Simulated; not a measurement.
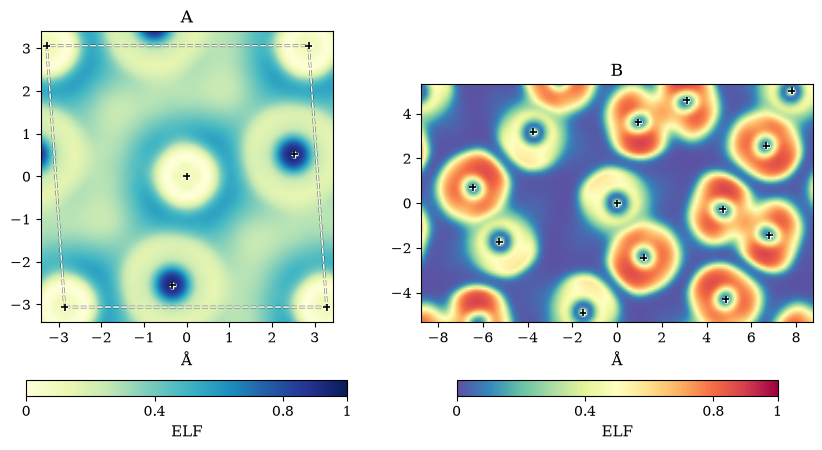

The ELF of 2 systems, each on a plane through atoms (crosses mark nuclei in the plane).

Theory: DFT r2SCAN, scalar-relativistic, plane waves, PAW.

System 1: BiSe₂, the (010) plane of the conventional cell. Space group C2/m; a structure from a database of computed crystals, not necessarily the ambient phase.

System 2: AlCu₃, the (001) plane of the calculation cell. Space group Pmmn; a structure from a database of computed crystals, not necessarily the ambient phase; computed without spin polarisation.

```cif
data_structure
_symmetry_space_group_name_H-M 'P 1'
_symmetry_Int_Tables_number 1
_cell_length_a 6.1365
_cell_length_b 6.1365
_cell_length_c 6.6225
_cell_angle_alpha 115.571
_cell_angle_beta 115.571
_cell_angle_gamma 93.921
_cell_volume 192.73
loop_
_atom_site_label
_atom_site_type_symbol
_atom_site_fract_x
_atom_site_fract_y
_atom_site_fract_z
_atom_site_occupancy
Al1 Al 0.66777 0.33223 0.00000 1
Al2 Al 0.16777 0.83223 0.00000 1
Al3 Al 0.33223 0.66777 0.50000 1
Al4 Al 0.83223 0.16777 0.50000 1
Cu1 Cu 0.41642 0.08358 0.50000 1
Cu2 Cu 0.91642 0.58358 0.50000 1
Cu3 Cu 0.58358 0.91642 0.00000 1
Cu4 Cu 0.08358 0.41642 0.00000 1
Cu5 Cu 0.04354 0.20736 0.25090 1
Cu6 Cu 0.54354 0.70736 0.25090 1
Cu7 Cu 0.29264 0.45646 0.74910 1
Cu8 Cu 0.79264 0.95646 0.74910 1
Cu9 Cu 0.95646 0.79264 0.24910 1
Cu10 Cu 0.45646 0.29264 0.24910 1
Cu11 Cu 0.20736 0.04354 0.75090 1
Cu12 Cu 0.70736 0.54354 0.75090 1
```

Match each panel to its system.

Panel A is system 2, AlCu₃: the plane holds Al and Cu. Al–Cu (2.57 Å): the ELF is about 0.40 at the midpoint. Panel B is system 1, BiSe₂: the plane holds Bi and Se. Se–Se (2.36 Å): the ELF peaks at about 0.70 between the atoms.

Run time: one of the runs behind this, the r2SCAN cell relaxation (16 atoms in its input), needed 5.8 min on 2 threads of Arm Neoverse V2, with a peak memory of 2.5 GiB. The command was `dft run input.yaml --threads 2 --pin off --max-ram 5120MiB --backend cpu --events-out ev --progress --plain --runs-dir out`. The host was shared, so the time is rough. The program was a development build.
